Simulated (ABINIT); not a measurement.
**Run report: LuSb, phonon bands calculation (part 4 of 4)**

LuSb (Fm-3m, 2 atoms in the cell); Kohn-Sham DFT of a periodic cell, LDA, JTH PAW LDA v2.0, no spin polarisation (ABINIT 10.8.3); cutoff 625.86 eV, 4×4×4 k-mesh, fermi-dirac of 0.05 eV. The structure derives from a Materials Project entry.

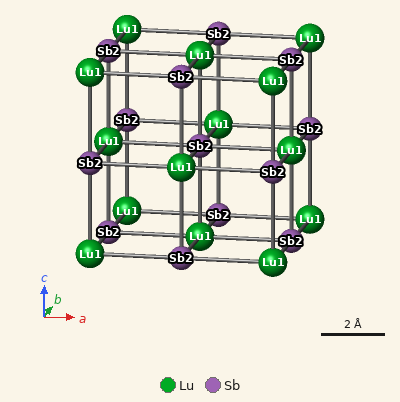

**Figure 1.** The structure as given in the input (ball-and-stick view of the cell 4 times as large as that of the calculation, set on its symmetry axes, seen slightly off an axis; atoms are numbered from 1 in the order of the input). An atom can appear more than once, as a periodic image.

Input file:
```
# Datasets
ndtset 4

# Pseudopotentials
pp_dirpath "./"
pseudos "Lu.LDA_PW-JTH.xml, Sb.LDA_PW-JTH.xml"

# Structure
acell 4.1911380839 4.1911380839 4.1911380839 Angstrom
rprim
     0.0000000000     0.7071067812     0.7071067812
     0.7071067812     0.0000000000     0.7071067812
     0.7071067812     0.7071067812     0.0000000000
ntypat 2
znucl 71 51
natom 2
typat 1 2
chkprim 0
chksymtnons 0
tolsym 1.0e-6
xred
            0.0            0.0            0.0
            1/2            1/2            1/2

# Plane-wave basis
ecut 625.861884 eV
pawecutdg 45.0
ecutsm 0.5

# k points
ngkpt 4 4 4
nshiftk 4
shiftk
     0.5000000000     0.5000000000     0.5000000000
     0.5000000000     0.0000000000     0.0000000000
     0.0000000000     0.5000000000     0.0000000000
     0.0000000000     0.0000000000     0.5000000000

# Exchange and correlation
ixc 7

# Bands and occupations
nband 28
occopt 3
tsmear 0.05 eV

# SCF cycle
nstep 80

# Output
prteig 0
prtebands 0
prtwf 0
prtden 0
prtpot 0

# Dataset 1: ground state
kptopt1 1
tolvrs1 1.0e-11
prtwf1 1
tolwfr1 1.0e-14
nbdbuf1 4
nline1 6

# Dataset 2: response at q = 0 to atomic displacements
rfphon2 1
rfatpol2 1 2
rfdir2 1 1 1
getwfk2 1
kptopt2 2
nqpt2 1
qpt2 0.0 0.0 0.0
tolvrs2 1.0e-8

# Dataset 3: atomic displacements at q = 0.5 0.0 0.0
rfphon3 1
rfatpol3 1 2
rfdir3 1 1 1
getwfk3 1
kptopt3 3
nqpt3 1
qpt3 1/2 0.0 0.0
tolvrs3 1.0e-8

# Dataset 4: atomic displacements at q = 0.5 0.5 0.0
rfphon4 1
rfatpol4 1 2
rfdir4 1 1 1
getwfk4 1
kptopt4 3
nqpt4 1
qpt4 1/2 1/2 0.0
tolvrs4 1.0e-8
```

File mrgddb.in:
```
merged_DDB
LuSb
4
runo_DS1_DDB
runo_DS2_DDB
runo_DS3_DDB
runo_DS4_DDB
```

File anaddb.abi:
```
ddb_filepath "merged_DDB"
output_file "anaddb.abo"
outdata_prefix "ana"
asr 1
chneut 0
dipdip 0
dieflag 0
enunit 0
ifcflag 1
brav 1
ngqpt 2 2 2
nqshft 1
q1shft 0.0 0.0 0.0
nqpath 10
ndivsm 6
qpath
     0.0000000000     0.0000000000     0.0000000000
     0.5000000000     0.0000000000     0.5000000000
     0.5000000000     0.2500000000     0.7500000000
     0.3750000000     0.3750000000     0.7500000000
     0.0000000000     0.0000000000     0.0000000000
     0.5000000000     0.5000000000     0.5000000000
     0.6250000000     0.2500000000     0.6250000000
     0.5000000000     0.2500000000     0.7500000000
     0.5000000000     0.5000000000     0.5000000000
     0.3750000000     0.3750000000     0.7500000000
prtdos 2
ng2qpt 20 20 20
dosdeltae 2.0e-5
```

Launched with:
```bash
mpirun --bind-to none -np 4 abinit run.abi > log 2>&1
mrgddb < mrgddb.in > mrgddb.log 2>&1
anaddb anaddb.abi > anaddb.log 2>&1
```

Summary:

```tsv
quantity	value
outcome	converged
space group (tolerance 0.01 Å)	Fm-3m (225)
electrons treated	40
free energy	−9823.1976 eV
Fermi energy	7.391 eV
pressure	0.30 GPa
largest force (length of the vector)	under 0.001 eV/Å
hardware	4 threads of Intel Xeon @ 2.50GHz (Skylake/Cascade Lake), 32 GiB of memory available, shared host
wall time	24 min (CPU time 1.6 h)
peak memory	1.9 GiB
```

Remarks:

Further notes kept with the run: chneut/=0 not allowed with q/=0 => chneut reset to 0 locally; asr/=0 not allowed with q/=0 => asr reset to 0 locally. Points of doubt noted for this run: k mesh coarse for metal response.
